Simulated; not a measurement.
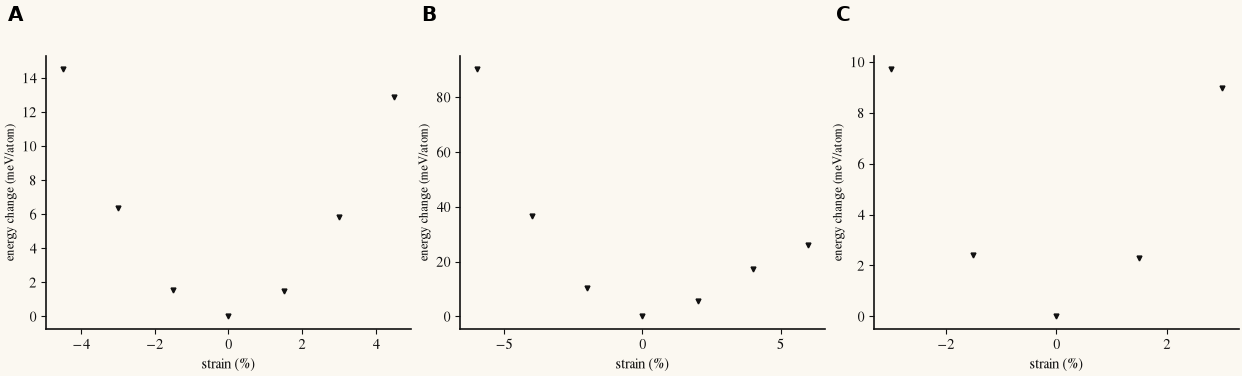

Each panel shows the energy change against strain for one of these solids: BaMg₂Sb₂, P-3m1 (No. 164), 32.6 Å³/atom, strain kind uniaxial a; Cd, P6_3/mmc (No. 194), 22.0 Å³/atom, strain kind biaxial ab; HfZn₂, Fd-3m (No. 227), 16.1 Å³/atom, strain kind clamped c.

How it was computed, with an electronic-structure code: energy, stress and cell of a relaxed crystal along a series of strains, atoms and what the cell freedom names relaxed within the symmetry; stress is positive in compression; plane waves with PAW datasets, Γ-centred k mesh; energies extrapolated to zero smearing. Level: r2SCAN, no spin polarisation.

Q: Which panel belongs to which solid?

A: A is BaMg₂Sb₂ (energy change from 0.00 meV/atom to 14.55 meV/atom); B is Cd (energy change from 0.00 meV/atom to 90.42 meV/atom); C is HfZn₂ (energy change from 0.00 meV/atom to 9.74 meV/atom).

For Cd, limits of the calculation: given cell holds a small stress on this mesh; stress is not monotonic along the series.

Timing: 19 timed runs behind this (inputs of 2 to 6 atoms) took 18 s to 6.2 min of wall time each (median 3.4 min), on one thread of Arm Neoverse V1 or Arm Neoverse V2. The hosts were shared, and the program was a development build.
